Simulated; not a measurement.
The calculation's input:

```
crystal:
  lattice:
    - [0.0, 5.9416080816, 5.9416080816]
    - [5.9416080816, 0.0, 5.9416080816]
    - [5.9416080816, 5.9416080816, 0.0]
  atoms:
    - { symbol: K, position: [0.749802078, 0.749802078, 0.750197922] }
    - { symbol: K, position: [0.249802078, 0.249802078, 0.250197922] }
    - { symbol: Ag, position: [0.4873771546, 0.4873771546, 0.5126228454] }
    - { symbol: Bi, position: [0.0058547994, 0.0058547994, -0.0058547994] }
    - { symbol: I, position: [0.7436082427, 0.2549343189, 0.2563917573] }
    - { symbol: I, position: [0.257725428, 0.257725428, 0.742274572] }
    - { symbol: I, position: [0.2549343189, 0.7436082427, 0.7450656811] }
    - { symbol: I, position: [0.2549343189, 0.7436082427, 0.2563917573] }
    - { symbol: I, position: [0.7436082427, 0.2549343189, 0.7450656811] }
    - { symbol: I, position: [0.7463993518, 0.7463993518, 0.2536006482] }
basis:
  ecutwfc: 420
kpoints:
  mp_grid: { grid: [6, 6, 6] }
hamiltonian:
  xc: pbesol
scf:
  occupations: { method: gaussian, width: 0.05 }
output:
  forces: true
  stress: true
  eigenvalues: true
  write_density: true
  write_potential: true
  elf: true
  volumetric_format: npy
```

Launched as:

```sh
dft run input.yaml --threads 2 --pin off --max-ram 5120MiB --backend cpu --events-out ev --progress --plain --runs-dir out
```

Below, planes, directions and counts refer to the conventional cell (a = 8.40 Å, b = 8.40 Å, c = 11.88 Å, α = 90.00°, β = 90.00°, γ = 90.00°).

Space group I4mm; a cell that goes back to a database of computed crystals (as listed there, or changed since), not necessarily the ambient phase; not relaxed (largest force 0.6 eV/Å).

These are results of DFT PBEsol, scalar-relativistic, plane waves, PAW, not measurements.

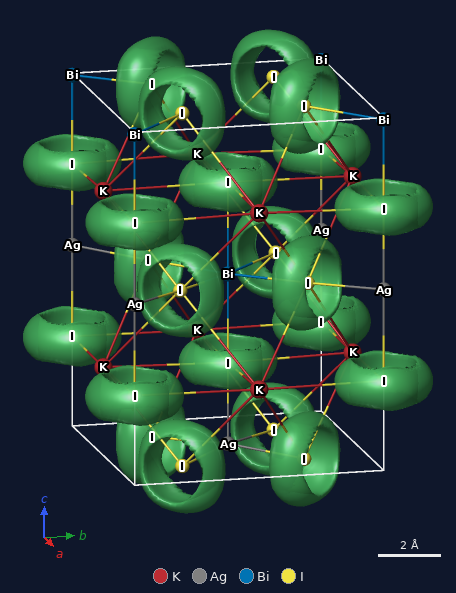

K₂AgBiI₆. Isosurface of the ELF at 0.75 (green), seen slightly off an axis. Core shells and regions of very low density are left out. Sticks mark near contacts.

In a PAW calculation such maps are meaningful between the atoms, not at the nuclei.

Where are the electrons localised?

The ELF exceeds this value in twelve regions wrapped around I (the valence shell of each), counted in one cell of 20 atoms. Regions shared between cells count once. Profiles from the grid: Ag–I (2.73 Å): the ELF is about 0.35 at the midpoint and 0.20 at its lowest between the atoms: no localised pair shows between them. Bi–I (2.99 Å): the ELF is about 0.40 at the midpoint.

Does the calculation make it a metal, or give it a gap?

It is gapped, with a Kohn–Sham gap of 0.62 eV at the computed k-points, an upper bound to the gap of this method.

Cost: the PBEsol single point behind this (10 atoms in its input) needed 74 s of wall time on 2 threads of Arm Neoverse V2, with a peak memory of 1.3 GiB. The host was shared, and the program was a development build.
